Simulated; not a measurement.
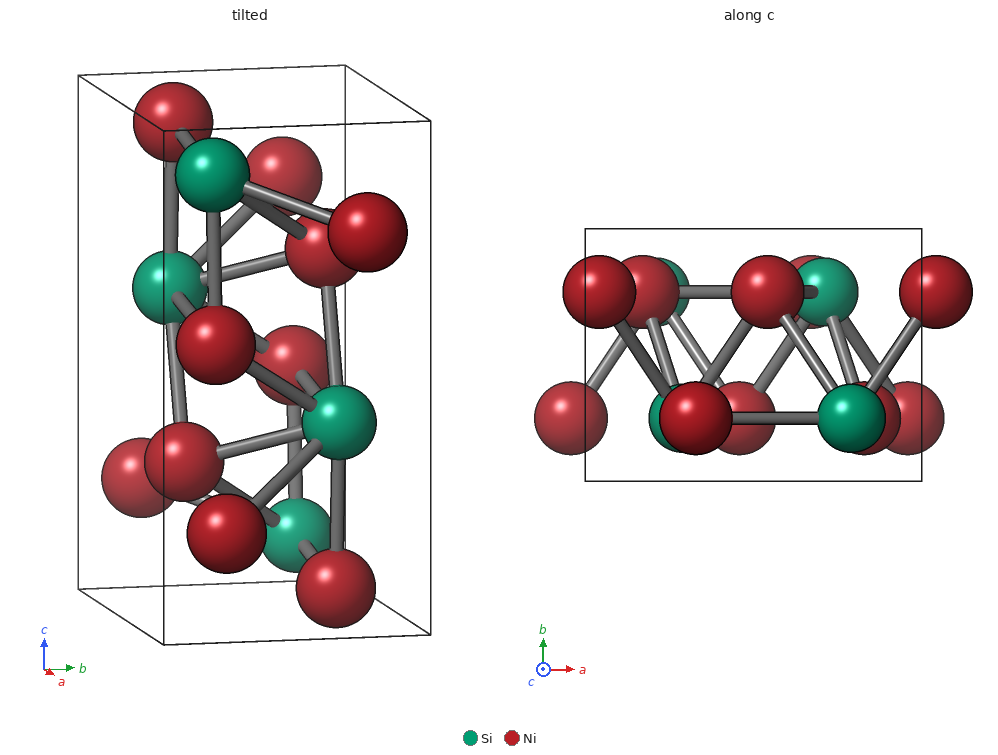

View slightly off an axis and along the c axis, drawn as a ball-and-stick model. The parallelepiped is the conventional unit cell.

Describe the crystal.

- Formula: SiNi2.
- The structure has Pnma (No. 62) symmetry and a primitive orthorhombic lattice.
- Cell content 4 Si, 8 Ni; Z = 4.
- Si is coordinated by ten Ni. Some metal-metal contacts may not be counted.
- The bonds build a three-dimensional framework.

Its origin is a structure based on an entry of the Materials Project. Earlier steps of the study, as a rule a relaxation of our own, may have changed the cell and positions, so they can lie some per cent off the listed ones. It was the input of a calculation with the program.

At this level of theory the run's own cell isn't at rest (compressed, at 8 GPa), so its distances can differ from those at equilibrium, the more so the softer the solid.

Run time: a run of the PBE single point behind this (12 atoms in its input) took 8.9 s (wall time) on 4 threads of Arm Neoverse V2, with a peak memory of 0.74 GiB. The host was shared, and the program was a development build.
